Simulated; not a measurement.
SrHI

The calculation's input:

```
crystal:
  lattice:
    - [4.2963423505, 0.0, 0.0]
    - [0.0, 4.2963423505, 0.0]
    - [0.0, 0.0, 8.1734248821]
  atoms:
    - { symbol: Sr, position: [0.0, 0.5, 0.1563208356] }
    - { symbol: Sr, position: [0.5, 0.0, 0.8436791644] }
    - { symbol: H, position: [0.0, 0.0, 0.0] }
    - { symbol: H, position: [0.5, 0.5, 0.0] }
    - { symbol: I, position: [0.0, 0.5, 0.6645208086] }
    - { symbol: I, position: [0.5, 0.0, 0.3354791914] }
basis:
  ecutwfc: 420
kpoints:
  mp_grid: { grid: [6, 6, 4] }
hamiltonian:
  xc: lda
scf:
  occupations: { method: gaussian, width: 0.02 }
output:
  forces: true
  stress: true
  eigenvalues: true
  write_density: true
  write_potential: true
  elf: true
  volumetric_format: npy
relax:
  adjacent_minimum: "off"
  f_tol: 0.005
  max_steps: 50
  cell: { stress_tol: 0.05 }
```

Command:

```sh
dft run input.yaml --threads 1 --pin off --max-ram 2560MiB --backend cpu --events-out ev --progress --plain --runs-dir out
```

Below, planes, directions and counts refer to the conventional cell (a = 4.27 Å, b = 4.27 Å, c = 7.72 Å, α = 90.00°, β = 90.00°, γ = 90.00°).

The fields are those of the relaxed geometry.

Space group P4/nmm.

Level of theory: DFT LDA, scalar-relativistic, plane waves, PAW.

### Predict the valence pseudo-density and electron localisation function between the atoms.

Sr–H (2.47 Å): ρ at the midpoint is about 0.22 e/Å³; the ELF climbs to about 1 towards the hydrogen.

### Does the calculation give a band gap?

It is gapped, with a Kohn–Sham gap of 2.7 eV at the computed k-points, an upper bound to the gap of this method.

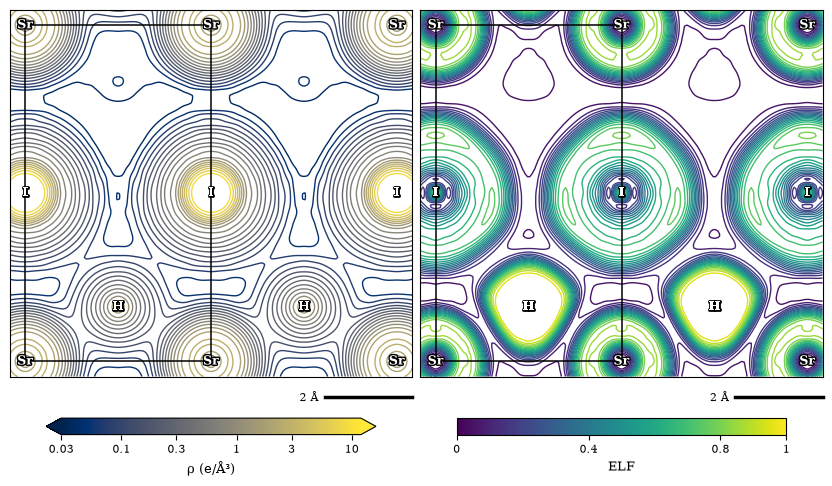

Computed valence pseudo-density and electron localisation function on the (010) plane of the conventional cell, in this order. 

In a PAW calculation such maps are meaningful between the atoms, not at the nuclei.

Timing: the LDA cell relaxation behind this (6 atoms in its input) took 79 s of wall time on one thread (processor not recorded). The program was a development build.
